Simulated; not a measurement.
System: TaNO, space group P2_1/c (No. 14).

Starting cell:
```xyz
12
Lattice="4.9530 0.0000 -0.0123 0.0000 5.0231 0.0000 -0.8708 0.0000 5.0986" Properties=species:S:1:pos:R:3 pbc="T T T"
Ta    0.8339    2.2793    3.6446
Ta    2.8129    4.7908    3.9909
Ta    3.2483    2.7438    1.4416
Ta    1.2693    0.2323    1.0953
N     1.3317    3.7372    4.9937
N     2.3151    1.2256    2.6419
N     2.7505    1.2859    0.0926
N     1.7672    3.7975    2.4444
O     0.0085    1.6414    1.7651
O     4.5091    4.1530    0.7719
O     4.0737    3.3817    3.3212
O    -0.4269    0.8701    4.3143
```

Method: perturbation theory at the zone centre of a relaxed insulator, optical modes (intensities summed over a level), dielectric tensors and Born charges, a negative frequency is imaginary, spin-unpolarised plane waves. Level: PBEsol.

```json
{"setting": "periodic directions", "value": "3"}
{"setting": "potentials", "value": "PAW"}
{"setting": "wave cutoff", "value": "420 eV"}
{"setting": "k mesh", "value": "4×4×4"}
```

Predict the infrared spectrum of the zone-centre phonons.

The strongest infrared line is at 430.2 cm⁻¹, followed by 488.3 (84 % of it), 548.2 (61 % of it) and 375.7 (59 % of it).

```
frequency (cm⁻¹)  infrared ((debye/Å)²/amu)
           130.8                          0
           143.8                          0
           144.0                          0
           160.5                      0.017
           173.9                          0
           185.6                          0
           193.3                       3.51
           253.4                          0
           258.0                       17.2
           258.4                          0
           265.7                       32.4
           269.3                        3.1
           363.5                          0
           375.7                       69.1
           414.4                          0
           424.7                         31
           428.6                          0
           430.2                        118
           444.7                       43.3
           488.3                       99.2
           497.2                          0
           498.7                          0
           505.3                        8.9
           511.0                          0
           548.2                       71.6
           615.8                        1.9
           647.0                          0
           678.1                          0
           728.4                          0
           746.7                          0
           753.3                       7.66
           813.6                       4.31
           827.6                          0
```

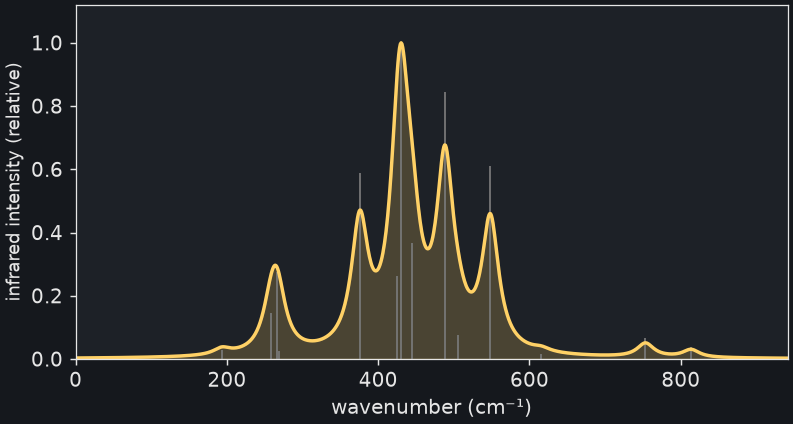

Lines are broadened by Lorentzians of 27 cm⁻¹ full width; the spectrum is scaled to its strongest line. These are zero-field (TO) frequencies; inactive modes don't show.

Limits of the calculation: empty bands loosely converged; field response not settled on the k mesh; reference bands not vouched for.

Run time: the PBEsol phonon run behind this took 50 s of wall time on one NVIDIA H100 GPU, with 2 threads of AMD EPYC 7R13 (Zen 3). The host was shared, and the program was a development build.
